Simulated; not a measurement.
**GaN: 7 runs along one coordinate**

System: GaN (P2₁, 4 atoms in the cell).
Method: DFT LDA, scalar-relativistic, plane waves, PAW, no spin polarisation.

The 7 runs differ only in the geometry, by a strain of the cell at fixed fractional positions. Against run 4, the strain is εxx = η and εyy = −η. The structure derives from an entry of the Crystallography Open Database.

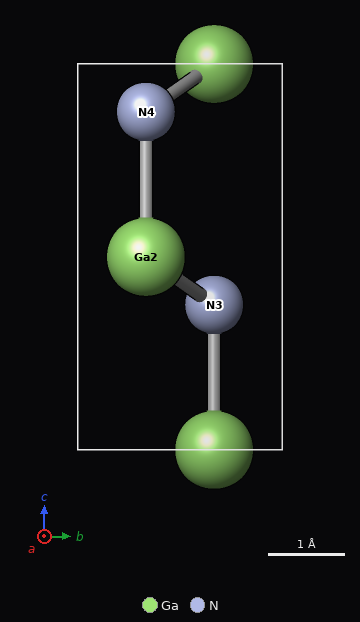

Figure 1. The structure of run 4 (ball-and-stick view of the cell of the calculation, along the a axis; atoms are numbered from 1 in the order of the input).

**Input of run 4**
```yaml
crystal:
  lattice:
    - [3.1516808476, -0.0839922946, 0.0]
    - [-1.6485798846, 2.7714318259, 0.0]
    - [0.0, 0.0, 5.1383140418]
  atoms:
    - { symbol: Ga, position: [0.3333333333, 0.6666666667, 0.9992962937] }
    - { symbol: Ga, position: [0.6666666667, 0.3333333333, 0.4992962937] }
    - { symbol: "N", position: [0.3333333333, 0.6666666667, 0.3757037063] }
    - { symbol: "N", position: [0.6666666667, 0.3333333333, 0.8757037063] }
basis:
  ecutwfc: 520.0
kpoints:
  mp_grid: { grid: [12, 12, 6] }
hamiltonian:
  xc: lda
  pseudopotentials: { kind: paw }
scf:
  occupations: { method: gaussian, width: 0.05 }
output:
  forces: true
  stress: true
  eigenvalues: true
```

Command:
```bash
dft run input.yaml --threads 1 --pin off --max-ram 2048MiB --backend cpu --events-out ev --progress --plain --runs-dir out
```

Run 6 differs from it as follows:
```diff
-    - [3.1516808476, -0.0839922946, 0.0]
-    - [-1.6485798846, 2.7714318259, 0.0]
+    - [3.3826990537, -0.0839922946, 0.0]
+    - [-1.7640889877, 2.5713641907, 0.0]
```

**Results, with one run withheld**

| run | strain parameter η (%) | free energy per atom, from the lowest run given (meV) | pressure (GPa) | gap on the mesh (eV) |
| --- | --- | --- | --- | --- |
| 1 | −11.0078 | 279.58 | 8.86 | 0.87 |
| 2 | −7.3352 | 122.77 | 4.27 | 1.48 |
| 3 | −3.6726 | 30.67 | 1.48 | 1.88 |
| 4 | 0.0000 | 0.00 | 0.50 | 1.99 |
| 5 | 3.6726 | 30.56 | 1.45 | 1.84 |
| 6 | 7.3352 | ? | ? | ? |
| 7 | 11.0078 | 283.58 | 9.95 | 1.51 |

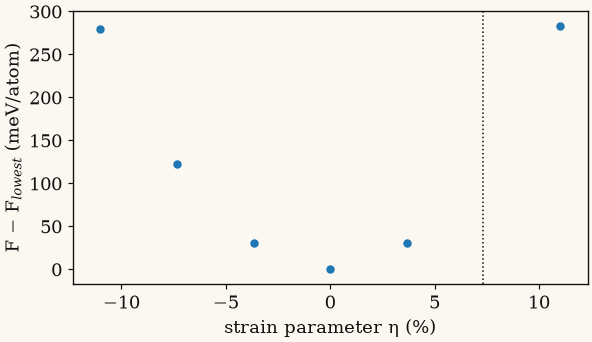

Figure 2. Free energy per atom of the runs given; the dotted line marks run 6.

What should run 6 give?

A cubic polynomial in the coordinate, fitted to the 6 runs given, misses them by at most 0.77 meV per atom. With x = η + 1.2225, it reads F = 2.695 − 5.5821 x + 2.3251 x² + 0.00069679 x³ (meV per atom). At run 6 it gives 125.64 meV per atom, and the run itself gives 123.65. The fit has its minimum at η = −0.0227 %. The gap on the mesh lies between 0.87 eV (run 1) and 1.99 eV (run 4); run 6 has 1.67 eV. These are gaps of this functional on this mesh, which can miss the band edges; they aren't the measured gap.

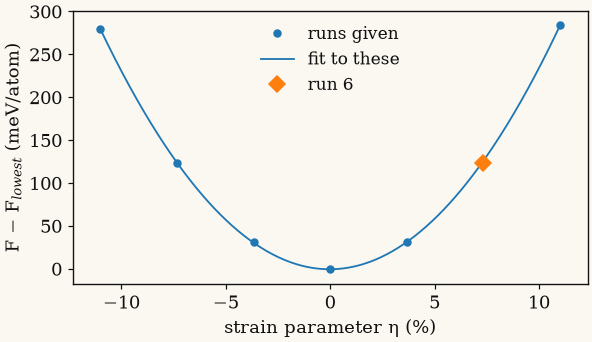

Figure 3. The fit and the withheld run.

**Output, shortened to warnings, some set-up lines, iterations and results (run 6)**
```
Basis set: ecut = 520 eV, 1185 PW (Γ)
Symmetry: 2 space group operations
k-points: 296 of 864 (time reversal used)
Initial density: superposition of atomic densities (neutral atoms: chi_scale 0, normalization atom), corrected by the library's trained network
[...]
SCF iter   1: F=—  HF=-8163.668970 eV  |F-HF|=—  |Δ(HF+E_count)|=         —  Δρ=1.31e-2  dr2=6.89e-2  ethr=1.77e-3  ⟨swp⟩=5.2  Hψ=26756  notcnv=0
SCF iter   2: F=—  HF=-8163.649120 eV  |F-HF|=—  |Δ(HF+E_count)|=   1.99e-2  Δρ=3.76e-3  dr2=3.57e-3  ethr=1.91e-4  ⟨swp⟩=2.6  Hψ=13767  notcnv=0
SCF iter   3: F=—  HF=-8163.648063 eV  |F-HF|=—  |Δ(HF+E_count)|=   1.06e-3  Δρ=1.64e-3  dr2=5.32e-4  ethr=9.92e-6  ⟨swp⟩=1.4  Hψ=6758  notcnv=0
SCF iter   4: F=—  HF=-8163.647884 eV  |F-HF|=—  |Δ(HF+E_count)|=   1.79e-4  Δρ=2.62e-4  dr2=2.10e-5  ethr=1.48e-6  ⟨swp⟩=2.5  Hψ=11954  notcnv=0
SCF iter   5: F=—  HF=-8163.647864 eV  |F-HF|=—  |Δ(HF+E_count)|=   2.01e-5  Δρ=9.50e-5  dr2=1.85e-6  ethr=5.83e-8  ⟨swp⟩=2.0  Hψ=11820  notcnv=0
SCF iter   6: F=-8163.647864 eV  HF=-8163.647864 eV  |F-HF|=2.17e-8  |Δ(HF+E_count)|=   2.39e-7  Δρ=1.43e-5  dr2=7.95e-8  ethr=2.78e-10  ⟨swp⟩=3.0  Hψ=26972  notcnv=0
SCF 1 converged in 6 iterations: F = -8163.647864 eV  dr2 = 7.95e-8
SCF converged after 6 iterations
Free energy (F): -8163.647864 eV
Harris-Foulkes:  -8163.647864 eV  (|F-HF|=2.17e-8)
Internal energy: -8163.647864 eV  (E = F + TS)
E sigma→0 (E₀):  -8163.647864 eV
Fermi energy:    11.070557 eV
--- Per-component energies (eV) ---
  E_band       = -6.674516
  E_kinetic    = 496.810700
  E_local      = -3861.109172  (includes V_loc(G=0)·N_el)
  E_nonlocal   = 956.423326
  E_hartree    = 1776.490583
  E_xc         = -256.766354
  E_vxc        = -269.782022  (∫ρ·V_xc dr)
  E_paw        = -4070.337590  (= ΣΔE_a)
  E_vpaw       = -882.009849  (= ΣTr[D̂ρ^β])
  E_aug_tail   = -0.000006  (compensation charges beyond the density's cutoff)
  E_ewald      = -3208.776400
  E_core_change = 3.617048  (= ΣΔE_core)
  E_smearing   = -0.000000  (= −TS)
  E_closure    = -0.000000  (closes the sum)
  Σ components = -8163.647864   (vs F -8163.647864, Δ=0.00e0)
--- Forces (eV/Å), atoms counted from 1 ---
  atom   1  Ga     0.25431675    -1.67386430     0.38127169
  atom   2  Ga    -0.25431675     1.67386430     0.38127169
  atom   3  N      0.32420857    -1.87397568    -0.38125912
  atom   4  N     -0.32420857     1.87397568    -0.38125912
  max |Σ_I F_I| component: 2.51e-5 eV/Å
--- Stress (GPa, compression-positive) ---
      -18.115836       8.631804      -0.000000
        8.631804      30.653915       0.000000
       -0.000000       0.000000       0.986828
  P = ⅓ Tr σ = 4.5083 GPa (45.083 kbar)
```

Run times: 7 timed runs behind this (LDA single point; inputs of 4 atoms) took 56 to 64 s of wall time each (median 60 s), on one thread of Arm Neoverse N1. The hosts were shared, and the program was a development build.
